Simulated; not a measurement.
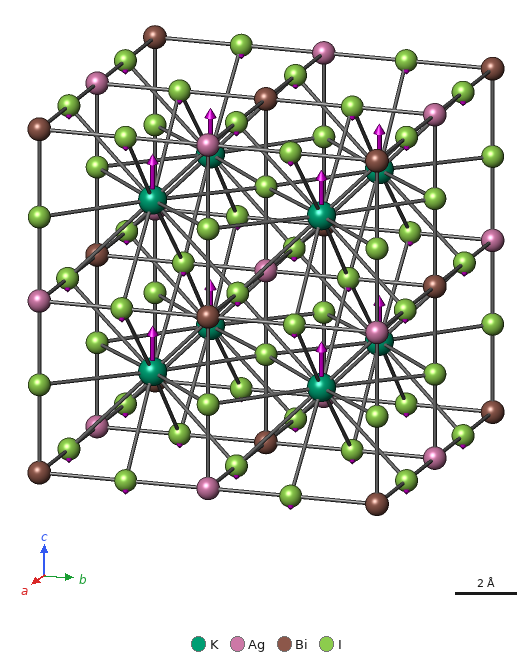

One vibrational mode of solid K2AgBiI6 at the zone centre. The purple arrows are the displacements of the atoms (eigenvector over the root of the mass), of arbitrary overall length and sign. The picture is a ball-and-stick view of the conventional cell (4 times the calculation's cell), seen slightly off an axis. Lengths and directions refer to the drawn axes.

These are results of DFT PBEsol, scalar-relativistic, plane waves, PAW, not measurements.

The input:
```yaml
crystal:
  lattice:
    - [0.0, 5.9416080816, 5.9416080816]
    - [5.9416080816, 0.0, 5.9416080816]
    - [5.9416080816, 5.9416080816, 0.0]
  atoms:
    - { symbol: K, position: [0.75, 0.75, 0.75] }
    - { symbol: K, position: [0.25, 0.25, 0.25] }
    - { symbol: Ag, position: [0.5, 0.5, 0.5] }
    - { symbol: Bi, position: [0.0, 0.0, 0.0] }
    - { symbol: I, position: [0.7443369619, 0.2556630381, 0.2556630381] }
    - { symbol: I, position: [0.2556630381, 0.2556630381, 0.7443369619] }
    - { symbol: I, position: [0.2556630381, 0.7443369619, 0.7443369619] }
    - { symbol: I, position: [0.2556630381, 0.7443369619, 0.2556630381] }
    - { symbol: I, position: [0.7443369619, 0.2556630381, 0.7443369619] }
    - { symbol: I, position: [0.7443369619, 0.7443369619, 0.2556630381] }
basis:
  ecutwfc: 420
kpoints:
  mp_grid: { grid: [6, 6, 6] }
hamiltonian:
  xc: pbesol
scf:
  occupations: { method: gaussian, width: 0.05 }
output:
  eigenvalues: true
phonons:
  method: fd
  supercell: [1, 1, 1]
  amplitude: 0.02
  eigenvectors: true
  dielectric: false
```

Command:
```bash
dft run input.yaml --threads 2 --pin off --max-ram 5120MiB --backend cpu --events-out ev --progress --plain --runs-dir out
```

Frequencies are those without the non-analytic (LO–TO) term.

> What mode is this, and where does it lie in the spectrum?

This is the T₁u mode (triply degenerate; one member of the set is drawn) at 4.9i meV, the lowest optical level, infrared-active by symmetry. The Bi atoms stay at rest; the Ag atoms hardly move; all motion is along c; the kinetic energy is shared as K 88 %, I 12 %. The frequency is imaginary, so the structure is unstable against this distortion. Freezing in the drawn pattern lowers the space group from Fm-3m to I4mm (No. 107).

Timing: the PBEsol phonon run behind this took 6.2 min of wall time on 2 threads of Arm Neoverse V2, with a peak memory of 2.2 GiB. The host was shared, and the program was a development build.
